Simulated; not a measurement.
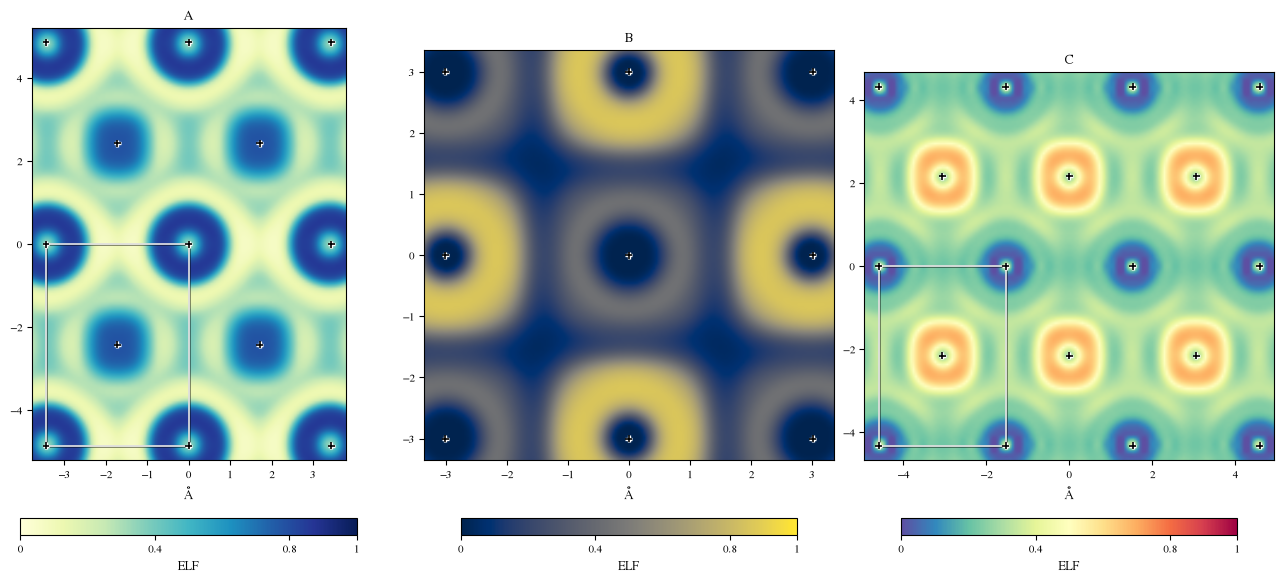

The ELF of 3 systems, each on a plane through atoms (crosses mark nuclei in the plane).

Method: DFT PBE, scalar-relativistic, plane waves, PAW.

System 1: YRh, the (101̄) plane of the conventional cell. Space group Pm-3m; computed without spin polarisation.

```xyz
2
Lattice="3.4339 0.0000 0.0000 0.0000 3.4339 0.0000 0.0000 0.0000 3.4339" Properties=species:S:1:pos:R:3 pbc="T T T"
Y     1.7170    1.7170    1.7170
Rh    0.0000    0.0000    0.0000
```

System 2: GaIr, the (110) plane of the conventional cell. Space group Pm-3m; computed without spin polarisation.

```yaml
crystal:
  lattice:
    - [3.05757, 0.00000, 0.00000]
    - [0.00000, 3.05757, 0.00000]
    - [0.00000, 0.00000, 3.05757]
  atoms:
    - { symbol: Ga, position: [0.00000, 0.00000, 0.00000] }
    - { symbol: Ir, position: [0.50000, 0.50000, 0.50000] }
```

System 3: PbS, the (010) plane of the conventional cell. Space group Fm-3m.

```
CELL_PARAMETERS angstrom
6.00884 0.00000 0.00000
0.00000 6.00884 0.00000
0.00000 0.00000 6.00884
ATOMIC_POSITIONS crystal
Pb 0.00000 0.00000 0.00000
Pb 0.50000 0.50000 0.00000
Pb 0.50000 0.00000 0.50000
Pb 0.00000 0.50000 0.50000
S 0.50000 0.00000 0.00000
S 0.00000 0.50000 0.00000
S 0.00000 0.00000 0.50000
S 0.50000 0.50000 0.50000
```

Match each panel to its system.

Panel A is system 1, YRh: the plane holds Y and Rh. Y–Rh (2.97 Å): the ELF is about 0.20 at the midpoint: no localised pair shows between them. Panel B is system 3, PbS: the plane holds Pb and S. Pb–S (3.00 Å): the ELF peaks at about 0.85 in the valence shell of S, 0.8 Å from its nucleus, and drops to about 0.20 between the two atoms. Panel C is system 2, GaIr: the plane holds Ga and Ir. Ga–Ir (2.65 Å): the ELF is about 0.35 at the midpoint.

Wall times with 2 atoms in the input: PBE single point, 14 s on one thread of Intel Xeon Platinum 8375C (Ice Lake); PBE cell relaxation (2 runs), 13 to 19 s each on one thread (processor not recorded). Launch command: `dft run input.yaml --threads 1 --pin off --max-ram 2560MiB --backend cpu --events-out ev --progress --plain --runs-dir out`. Each time covers all that its run computed. Some hosts were shared, and the program was a development build.
